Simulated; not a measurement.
# NbAs (P1): convergence with xc grid

Aim: find how far xc grid must go before the results for NbAs settle, at PBE. This setting moves, with any that are tied to it; all else stays.

Everything below comes from runs of the program. Logs are shortened: lines on timing, memory, paths and dates and some standing lists are left out, and cuts for length are marked.

## 1. The cell of the first run

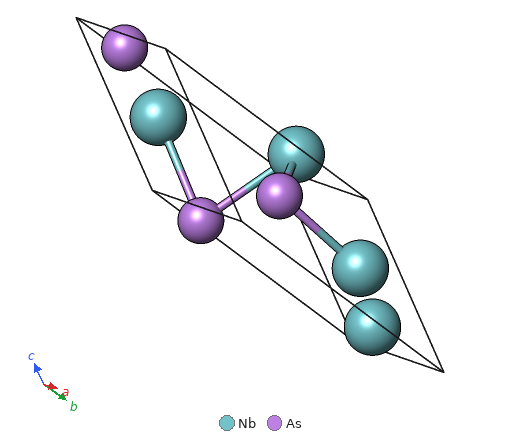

The structure, seen slightly off an axis (niobium teal, arsenic purple).

The cell isn't the ideal one: atoms moved at random, drawn with an rms of 0.05 Å.

## 2. With xc grid 1

Input file input.yaml:

```yaml
crystal:
  lattice:
    - [-1.72585, 1.72585, 5.84]
    - [1.72585, -1.72585, 5.84]
    - [1.72585, 1.72585, -5.84]
  atoms:
    - { symbol: Nb, position: [0.506457, -0.001157, 0.512873] }
    - { symbol: Nb, position: [0.751105, 0.759663, 0.007021] }
    - { symbol: As, position: [0.893408, 0.421019, 0.496569] }
    - { symbol: As, position: [0.159604, 0.170121, 0.002004] }
hamiltonian:
  xc: pbe
  pseudopotentials: { kind: paw }
kpoints:
  mp_grid: { grid: [6, 6, 8] }
scf:
  occupations: { method: gaussian, width: 0.05 }
output:
  forces: true
  stress: true
  eigenvalues: true
basis:
  xc_grid: 1
```

Potentials or basis: built-in PAW.

Started as:

```
> dft run input.yaml --threads 2 --pin off --max-ram 5632MiB --backend cpu --events-out ev --progress --plain --runs-dir out
```

Standard output:

```text
Warning: RAYON_NUM_THREADS=2 ignored (pool sized by the plan → 2); use --threads N
basis.fft_grid_basis auto: the FFT boxes are laid along the combinations [[1, 0, 1], [0, 1, 1], [0, 0, 1]] of the cell's own vectors, 3.452, 3.452 and 6.330 Å long. The dense box has 24×24×45 points. Along the cell's own vectors, as sized, it would have 45×45×45, 3.52 times as many. basis.fft_grid_basis: typed keeps the cell's own vectors: state it where this run's energies or levels are differenced outside the engine with another run's, or held beside a run that keeps those vectors.
Engine: dft, aarch64-unknown-linux-gnu
Pseudopotentials: kind: paw
Pseudopotential: Nb, paw, valence charge 13, recommended cutoff 420 eV (normal), Nb.paw
Pseudopotential: As, paw, valence charge 15, recommended cutoff 420 eV (normal), As.paw
Functional definition: PBE
  parameter kappa = 0.804
  parameter beta = 0.06672455060314922
  exchange = pbe_x(kappa = kappa, mu = beta*pi^2/3)
  correlation = pbe_c(beta = beta)
Crystal: 4 atoms, lattice volume = 69.579 Å³
Basis set: ecut = 420 eV, 1371 PW (Γ), FFT grids on a1+a3, a2+a3, a3
Bands: 34, of which v1, the nominal top of the filled ones, is band 28 counted from 1 (27 counted from 0)
Symmetry: 1 space group operations
Space group: P1 (ITA 1), of the structure as read, at distance tolerance 4.1e-5 Å
k-points: 148 of 288 (time reversal used)
Non-local potential: Nb, projectors of the file, l = 0: 3, l = 1: 2, l = 2: 2, l = 3: 1
Non-local potential: As, projectors of the file, l = 0: 2, l = 1: 2, l = 2: 3, l = 3: 1
PAW form: soft (Blöchl's): semilocal exchange-correlation on the pseudo side does not see the compensation charge
PAW one-centre angular grid: Nb, 590 points (default); XC on 64 Gauss nodes
PAW one-centre angular grid: As, 590 points (default); XC on 64 Gauss nodes
Initial density: superposition of atomic densities (neutral atoms: chi_scale 0, normalization atom), corrected by the library's trained network
Initial wavefunctions: pseudopotential atomic-orbital guess
Functional: x = pbe(κ = 0.804, μ = 0.2195149727645171), c = pbe(β = 0.06672455060314922)
SCF iter   1: F=—  HF=-18819.457786 eV  |F-HF|=—  |Δ(HF+E_count)|=         —  Δρ=7.16e-3  dr2=2.57e-2  ethr=1.77e-3  ⟨swp⟩=5.9  Hψ=20448  notcnv=0
preconditioner: auto → Resta (q_TF=auto, 2.631 Å⁻¹)  ε∞=9.2  [insulator: Δε(μ)=0.060 eV  Ē_g=6.950 eV  σ=0.050 eV  W_gap=0.51  n_scr=24 (ndim 8)  ℏωp=19.9 eV  f_vac=0.000  D(μ)=0.27/eV (n_scr^D=0)  ε∞_Penn≈9.2]
SCF iter   2: F=—  HF=-18819.456855 eV  |F-HF|=—  |Δ(HF+E_count)|=   9.31e-4  Δρ=4.10e-3  dr2=7.86e-3  ethr=4.58e-5  ⟨swp⟩=1.0  Hψ=6220  notcnv=0
preconditioner: auto → Kerker (q_TF=auto, 2.631 Å⁻¹)  [metal: Δε(μ)=0.062 eV  Ē_g=6.935 eV  σ=0.050 eV  W_gap=0.49  n_scr=24 (ndim 8)  ℏωp=19.9 eV  f_vac=0.000  D(μ)=0.27/eV (n_scr^D=0)]
SCF iter   3: F=—  HF=-18819.457492 eV  |F-HF|=—  |Δ(HF+E_count)|=   6.37e-4  Δρ=6.18e-4  dr2=2.15e-4  ethr=1.40e-5  ⟨swp⟩=2.5  Hψ=7397  notcnv=0
SCF iter   4: F=—  HF=-18819.457422 eV  |F-HF|=—  |Δ(HF+E_count)|=   7.01e-5  Δρ=2.74e-4  dr2=6.17e-5  ethr=3.84e-7  ⟨swp⟩=2.0  Hψ=8428  notcnv=0
SCF iter   5: F=—  HF=-18819.457413 eV  |F-HF|=—  |Δ(HF+E_count)|=   9.15e-6  Δρ=8.51e-5  dr2=6.79e-6  ethr=1.10e-7  ⟨swp⟩=2.7  Hψ=8482  notcnv=0
SCF iter   6: F=—  HF=-18819.457412 eV  |F-HF|=—  |Δ(HF+E_count)|=   1.10e-6  Δρ=1.85e-5  dr2=3.39e-7  ethr=1.21e-8  ⟨swp⟩=2.0  Hψ=7854  notcnv=0
SCF iter   7: F=-18819.457412 eV  HF=-18819.457412 eV  |F-HF|=7.39e-9  |Δ(HF+E_count)|=   2.12e-8  Δρ=4.17e-6  dr2=1.40e-8  ethr=1.79e-10  ⟨swp⟩=7.9  Hψ=19472  notcnv=0
SCF 1 converged in 7 iterations: F = -18819.457412 eV  dr2 = 1.40e-8
SCF converged after 7 iterations
Free energy (F): -18819.457412 eV
Harris-Foulkes:  -18819.457412 eV  (|F-HF|=7.39e-9)
Internal energy: -18819.457079 eV  (E = F + TS)
E sigma→0 (E₀):  -18819.457245 eV
Entropy (-TS):   -0.000333 eV (-0.083 meV/atom)
Fermi energy:    16.332124 eV
--- Per-component energies (eV) ---
  E_band       = -484.454485
  E_kinetic    = 999.536193
  E_local      = -4345.585310  (includes V_loc(G=0)·N_el)
  E_nonlocal   = -1101.073856
  E_hartree    = 2151.947713
  E_xc         = -512.350904
  E_vxc        = -588.548134  (∫ρ·V_xc dr)
  E_paw        = -9818.531305  (= ΣΔE_a)
  E_vpaw       = 247.321995  (= ΣTr[D̂ρ^β])
  E_aug_tail   = 0.000028  (compensation charges beyond the density's cutoff)
  E_ewald      = -6193.399638
  E_smearing   = -0.000333  (= −TS)
  E_closure    = 0.000000  (closes the sum)
  Σ components = -18819.457412   (vs F -18819.457412, Δ=0.00e0)
--- Forces (eV/Å), atoms counted from 1 ---
  atom   1  Nb     0.29503594    -0.95611103    -0.07486851
  atom   2  Nb     0.01699546    -0.01123592    -1.54228068
  atom   3  As    -0.36332054     0.65968030     1.35587901
  atom   4  As     0.05122926     0.30766178     0.26127933
  max |Σ_I F_I| component: 5.99e-5 eV/Å
--- Stress (GPa, compression-positive) ---
        5.028624      -0.264922       0.207691
       -0.264922       1.623727      -0.556242
        0.207691      -0.556242       5.860975
  P = ⅓ Tr σ = 4.1711 GPa (41.711 kbar)
--- Band table (eV; the first three rows and the last of 148) ---
  k-point 0: bands = ["-38.8141", "-38.7530", "-19.2415", "-19.2162", "-19.2111", "-19.2106", "-19.2020", "-19.1888", "-19.1703", "-19.1639", "-19.1600", "-19.1591", "-15.0401", "-14.9315", "-14.8975", "-14.7732", "-14.7211", "-14.7157", "3.0685", "5.3992", "10.0295", "13.4607", "13.7984", "14.1170", "14.2909", "14.5876", "14.9435", "14.9927", "17.0671", "17.6480", "18.6071", "19.3181", "19.3628", "19.8553"]
  k-point 1: bands = ["-38.8102", "-38.7502", "-19.2414", "-19.2153", "-19.2132", "-19.2098", "-19.2012", "-19.1885", "-19.1696", "-19.1661", "-19.1597", "-19.1573", "-15.0244", "-14.9559", "-14.9262", "-14.7987", "-14.7491", "-14.7106", "3.4384", "5.4784", "10.3133", "12.7466", "13.4942", "13.7200", "13.9198", "14.5334", "15.1330", "15.3895", "16.5861", "17.0405", "18.6211", "18.8285", "19.6704", "19.9435"]
  k-point 2: bands = ["-38.8007", "-38.7433", "-19.2420", "-19.2174", "-19.2133", "-19.2081", "-19.1989", "-19.1888", "-19.1701", "-19.1674", "-19.1600", "-19.1528", "-15.0390", "-15.0029", "-14.9446", "-14.8557", "-14.7989", "-14.7178", "4.3320", "5.5919", "11.0651", "11.5035", "12.2941", "13.1444", "13.2369", "14.3679", "15.5159", "15.7962", "16.4855", "17.2205", "17.9409", "19.1467", "19.8286", "20.2800"]
  k-point 147: bands = ["-38.8106", "-38.7566", "-19.2422", "-19.2167", "-19.2110", "-19.2105", "-19.2041", "-19.1856", "-19.1707", "-19.1639", "-19.1596", "-19.1590", "-14.9401", "-14.9085", "-14.9061", "-14.8534", "-14.7627", "-14.7127", "3.9090", "4.1281", "12.1906", "12.4101", "13.4200", "13.5988", "13.7664", "13.8056", "15.7979", "15.8543", "17.3111", "17.4026", "18.1191", "18.2269", "19.3274", "19.5442"]
```

It took 15 s on 2 threads of Arm Neoverse V1, shared host; peak memory 0.56 GiB.

What came out:

```
Free energy            : -18819.4574 eV
Pressure               : 4.2 GPa
Largest force          : 1.551 eV/Å
Band gap on the k mesh : none (metal or under the smearing width)
```

## 3. With xc grid 2

Changes to input.yaml since step 2:

```diff
@@ -22,2 +22,2 @@
 basis:
-  xc_grid: 1
+  xc_grid: 2
```

Potentials or basis: built-in PAW.

Started as:

```
> dft run input.yaml --threads 2 --pin off --max-ram 5632MiB --backend cpu --events-out ev --progress --plain --runs-dir out
```

Wall time 15 s (2 threads of Arm Neoverse V1, shared host); peak memory 0.56 GiB.

What came out:

```yaml
Free_energy: -18819.4574 eV
Pressure: 4.2 GPa
Largest_force: 1.551 eV/Å
Band_gap_on_the_k_mesh: none (metal or under the smearing width)
```

## 4. With xc grid 3

Changes to input.yaml since step 3:

```diff
@@ -22,2 +22,2 @@
 basis:
-  xc_grid: 2
+  xc_grid: 3
```

Started as:

```
> dft run input.yaml --threads 2 --pin off --max-ram 5632MiB --backend cpu --events-out ev --progress --plain --runs-dir out
```

Run time: 15 s. Hardware: 2 threads of Arm Neoverse V1, shared host; peak memory 0.58 GiB.

Results (log left out):

- Free energy: -18819.4574 eV
- Pressure: 4.2 GPa
- Largest force: 1.551 eV/Å
- Band gap on the k mesh: none (metal or under the smearing width)

## 5. With xc grid 4

Changes to input.yaml since step 4:

```diff
@@ -22,2 +22,2 @@
 basis:
-  xc_grid: 3
+  xc_grid: 4
```

Started as:

```
> dft run input.yaml --threads 2 --pin off --max-ram 5632MiB --backend cpu --events-out ev --progress --plain --runs-dir out
```

Wall time 16 s (2 threads of Arm Neoverse V1, shared host); peak memory 0.6 GiB.

The run converged. Its results:

```yaml
Free_energy: -18819.4574 eV
Pressure: 4.2 GPa
Largest_force: 1.551 eV/Å
Band_gap_on_the_k_mesh: none (metal or under the smearing width)
```

## 6. With xc grid 5

Changes to input.yaml since step 5:

```diff
@@ -22,2 +22,2 @@
 basis:
-  xc_grid: 4
+  xc_grid: 5
```

Potentials or basis: built-in PAW.

Started as:

```
> dft run input.yaml --threads 2 --pin off --max-ram 5632MiB --backend cpu --events-out ev --progress --plain --runs-dir out
```

It took 16 s on 2 threads of Arm Neoverse V1, shared host; peak memory 0.65 GiB.

Results (log left out):

```yaml
Free_energy: -18819.4574 eV
Pressure: 4.2 GPa
Largest_force: 1.551 eV/Å
Band_gap_on_the_k_mesh: none (metal or under the smearing width)
```

## 7. Summary

```csv
xc grid,"energy less the tightest run, at zero smearing (meV/atom)",SCF cycles,CPU time (s),peak memory (GiB)
1,0.00,7,31,0.56
2,0.00,7,31,0.56
3,0.00,7,31,0.58
4,0.00,7,31,0.6
5,0.00,7,32,0.65
```

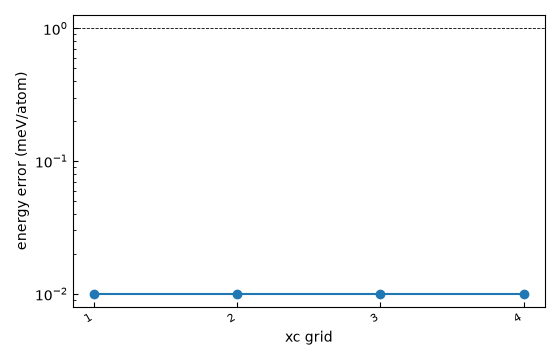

Size of the energy error against the tightest run, which is left out; errors under 0.01 meV/atom are drawn at 0.01, and the dashed line marks 1 meV/atom.

Against the tightest run, the energy stays within 1 meV/atom from 1 on. The tightest run that finished is the yardstick and may itself not be fully converged.
